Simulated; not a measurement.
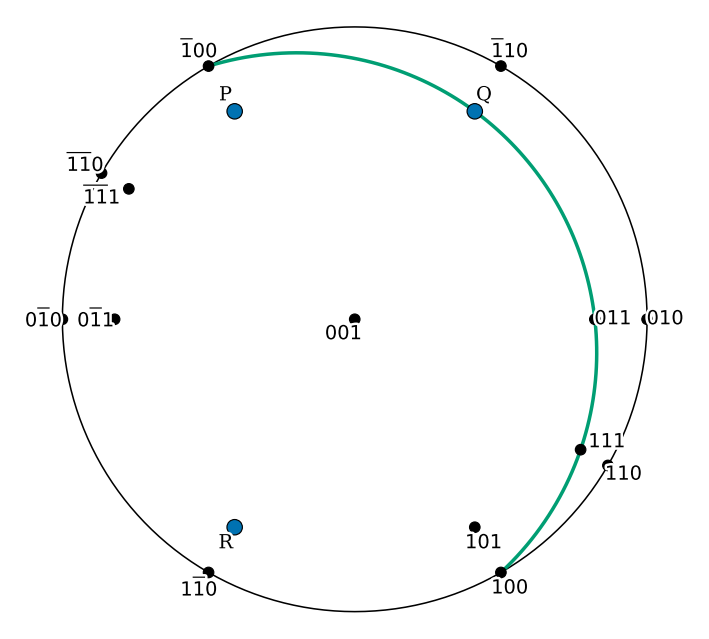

For CdCl₂, the geometry relaxed (final pressure about 5 GPa) with DFT, PAW plane waves, r2scan: stereographic projection of plane normals (upper hemisphere) centred on (0 0 1). Symmetry computed with spglib at a tolerance of 0.002 Å; standard conventional cell.

a = 3.747 Å, b = 3.747 Å, c = 16.379 Å, α = 90.00°, β = 90.00°, γ = 120.00°.

### Index the poles marked P, Q, R.

P is (−1 0 1), in four indices (−1 0 1 1), 78.8° from the centre; Q is (−1 1 1), in four indices (−1 1 0 1), 78.8° from the centre; R is (1 −1 1), in four indices (1 −1 0 1), 78.8° from the centre.

### Which zone does the coloured great circle trace?

The zone [0 1 −1]: its poles satisfy k − l = 0.

### What is the angle between the normals of (1 0 0) and (−1 −1 1), and what are their d_hkl = 1/|g|?

149.4°; d = 3.245 Å and 1.861 Å.

Run time: the run behind this (3 atoms in its input) took 61 s of wall time on 2 threads (processor not recorded). Command: `dft run input.yaml --threads 2 --pin off --max-ram 3584MiB --backend cpu --events-out ev --progress --plain --runs-dir out`. The program was a development build.
